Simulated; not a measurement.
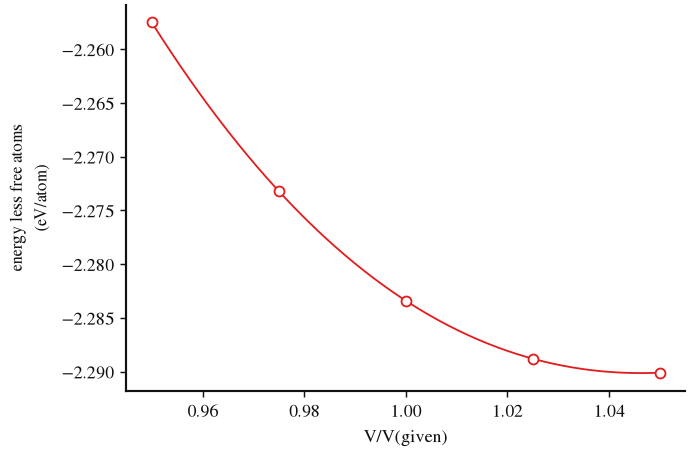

The picture above shows the energy less free atoms against V/V(given).

How it was computed, with an electronic-structure code: periodic Kohn-Sham DFT of a crystal at fixed atoms, scaled to the stated factor times the given cell; pressure positive in compression, energy less spherical unpolarised free atoms. Level: PBE.

### For which of these solids was it computed?
A. InSb, Pmm2 (No. 25), 25.1 Å³/atom
B. AgI, Fm-3m (No. 225), 27.9 Å³/atom
C. WC, P-6m2 (No. 187), 10.3 Å³/atom

B, AgI: energy less free atoms from −2.2901 eV/atom to −2.2575 eV/atom. The others give: WC, energy less free atoms from −10.4779 eV/atom to −10.3862 eV/atom, V0 10.53 Å³/atom, B0 385 GPa; InSb, energy less free atoms from −3.2083 eV/atom to −3.0830 eV/atom.

For AgI, limits of the calculation: no spin-orbit coupling on heavy atoms.

For InSb, limits of the calculation: no spin-orbit coupling on heavy atoms; the volumes run don't bracket the minimum of the energy, so any equilibrium value is extrapolated; the atomic fractions, and in a volume scan the shape, are frozen while scaling, which makes layered, chain and framework solids too stiff.

For WC, limits of the calculation: no spin-orbit coupling on heavy atoms; the atomic fractions, and in a volume scan the shape, are frozen while scaling, which makes layered, chain and framework solids too stiff.

Cost: 15 timed runs behind this (inputs of 2 atoms) needed 10 s to 1.8 min of wall time each (median 76 s), on one thread (processor not recorded). The program was a development build.
